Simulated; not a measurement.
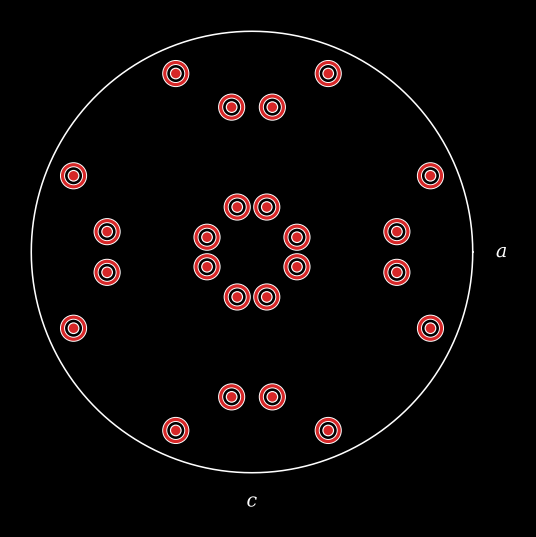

Stereographic projection: filled dots lie in the upper hemisphere, open rings in the lower. The b axis points at the viewer. The poles are all faces of one general form. Computed from the symmetry operations of a computed or model structure of composition YTl.

**Identify the point group and its elements.**

m-3m (Oh), order 48, cubic system: three fourfold axes, four threefold axes, six twofold axes, nine mirror planes, an inversion centre.

**Can such a crystal be piezoelectric, pyroelectric or chiral?**

It is centrosymmetric, so neither piezoelectric nor pyroelectric; it is not chiral.

Cost: the calculation behind this (2 atoms in its input) took 13 s of wall time on one thread (processor not recorded). The program was a development build.
